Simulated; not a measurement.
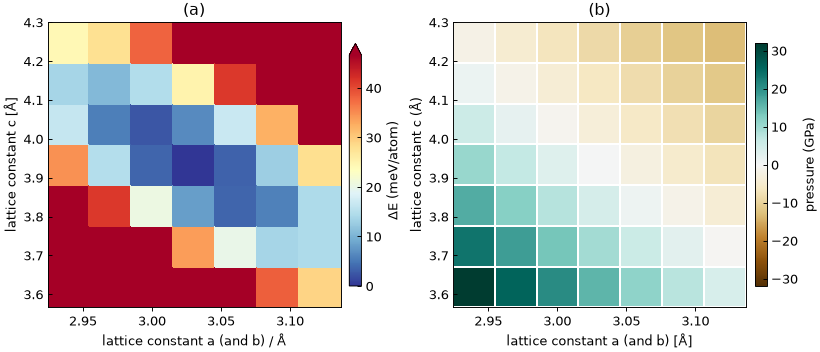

HgPt (P4/mmm, No. 123; 2 atoms in the cell). The energy is mapped over the lattice constants a and c of the conventional cell. Coordinates scanned: (1) lattice constant a (and b); (2) lattice constant c. Nothing is relaxed (symmetry fixes all fractional coordinates). The grid has 7 × 7 points. Points are written as (first, second). All energies are given in meV/atom relative to the lowest grid point. The calculation used DFT PBE, scalar-relativistic, plane waves, PAW. Settings: cutoff 420 eV, k-mesh 14×14×12 in the order of the run's cell vectors, gaussian smearing 0.15 eV, no spin polarisation.

Panel (a) is the energy and panel (b) the computed pressure on the same grid.

Drawn: one coloured cell a grid point, one colour for all values above the top of the scale.

### How does the pressure vary over the map, and what is it at the lowest grid point?

It runs from −13.2 GPa at (3.121 Å, 4.248 Å) to 31.9 GPa at (2.939 Å, 3.619 Å). At the lowest grid point, (3.030 Å, 3.933 Å), it is 0.1 GPa.

| lattice constant c ↓, lattice constant a (and b) → | 2.939 | 2.970 | 3.000 | 3.030 | 3.061 | 3.091 | 3.121 |
| --- | --- | --- | --- | --- | --- | --- | --- |
| 4.248 | −1.9 | −4.6 | −6.8 | −8.8 | −10.5 | −12.0 | −13.2 |
| 4.143 | 1.5 | −1.5 | −4.1 | −6.4 | −8.4 | −10.1 | −11.6 |
| 4.038 | 5.6 | 2.2 | −0.8 | −3.5 | −5.8 | −7.9 | −9.6 |
| 3.933 | 10.6 | 6.6 | 3.1 | 0.1 | −2.7 | −5.1 | −7.2 |
| 3.829 | 16.5 | 12.0 | 7.9 | 4.4 | 1.2 | −1.6 | −4.1 |
| 3.724 | 23.6 | 18.3 | 13.7 | 9.5 | 5.8 | 2.5 | −0.4 |
| 3.619 | 31.9 | 25.9 | 20.5 | 15.7 | 11.4 | 7.6 | 4.2 |

The run behind this (2 atoms in its input) took 13 min (wall time) on one thread of Arm Neoverse N1. Launch command: `dft run input.yaml --threads 1 --pin off --max-ram 2048MiB --backend cpu --events-out ev --progress --plain --runs-dir out`. The host was shared, so the time is rough. The program was a development build.
